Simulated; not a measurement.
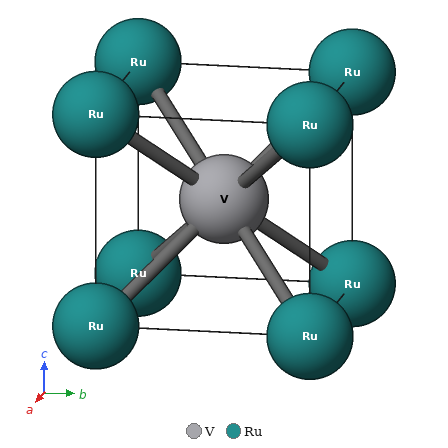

System: VRu, space group Pm-3m (No. 221). The picture shows the conventional cell.

Structure:
```yaml
crystal:
  lattice:
    - [2.99643, 0.00000, 0.00000]
    - [0.00000, 2.99643, 0.00000]
    - [0.00000, 0.00000, 2.99643]
  atoms:
    - { symbol: V, position: [0.50000, 0.50000, 0.50000] }
    - { symbol: Ru, position: [0.00000, 0.00000, 0.00000] }
```

One of the inputs:
```
crystal:
  lattice:
    - [2.9661587646, 0.0, 0.0]
    - [0.0, 2.9661587646, 0.0]
    - [0.0, 0.0, 2.9661587646]
  atoms:
    - { symbol: V, position: [0.5, 0.5, 0.5], spin: 1.02 }
    - { symbol: Ru, position: [0.0, 0.0, 0.0], spin: -0.23 }
basis:
  ecutwfc: 500
kpoints:
  mp_grid: { grid: [14, 14, 14] }
hamiltonian:
  xc: r2scan
scf:
  occupations: { method: gaussian, width: 0.1 }
output:
  forces: true
  stress: true
  eigenvalues: true
  populations: true
magnetization:
  spin_polarized: true
```

Launched with:
```bash
dft run input.yaml --threads 1 --pin off --max-ram 2560MiB --backend cpu --events-out ev --progress --plain --runs-dir out
```

How it was computed, with an electronic-structure code: third-order Birch-Murnaghan fit to density functional energies at scaled volumes of the given relaxed cell, shape and atoms relaxed at each volume (as far as symmetry leaves them free); energies count from the fitted minimum; plane waves with PAW datasets, Γ-centred k mesh. Level: r2SCAN, collinear spin.

- wave cutoff: 500 eV
- k mesh: 14×14×14
- occupations: Gaussian
- smearing width: 0.1 eV

What does the calculation give for the energy above the minimum and pressure against volume? The volume takes the values 11.838, 12.241, 12.645, 13.048, 13.452, 13.855, 14.259, 14.797 Å³/atom.

A third-order Birch–Murnaghan fit gives V0 = 13.45 Å³/atom, B0 = 249 GPa and B′ = 4.7. The energy above the minimum is 191.8 meV/atom at volume 11.838 Å³/atom and 87.1 meV/atom at 14.797 Å³/atom; the lowest computed point is at volume 13.452 Å³/atom (0.1 meV/atom), and no other minimum shows. The pressure falls from 42.87 GPa at volume 11.838 Å³/atom to −18.73 GPa at 14.797 Å³/atom, and changes sign near 13.45 Å³/atom. The solid is metallic at every point.

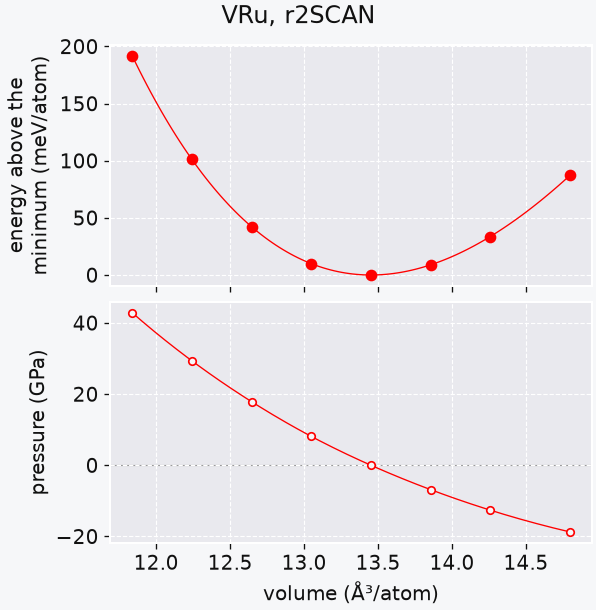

Limits of the calculation: state may not be the lowest.

Wall times with 2 atoms in the input, where recorded: r2SCAN single point (7 runs), 33 to 41 s each; r2SCAN cell relaxation, 1.7 min. They ran on one thread of Arm Neoverse V1. Each time covers all that its run computed. The hosts were shared, and the program was a development build.
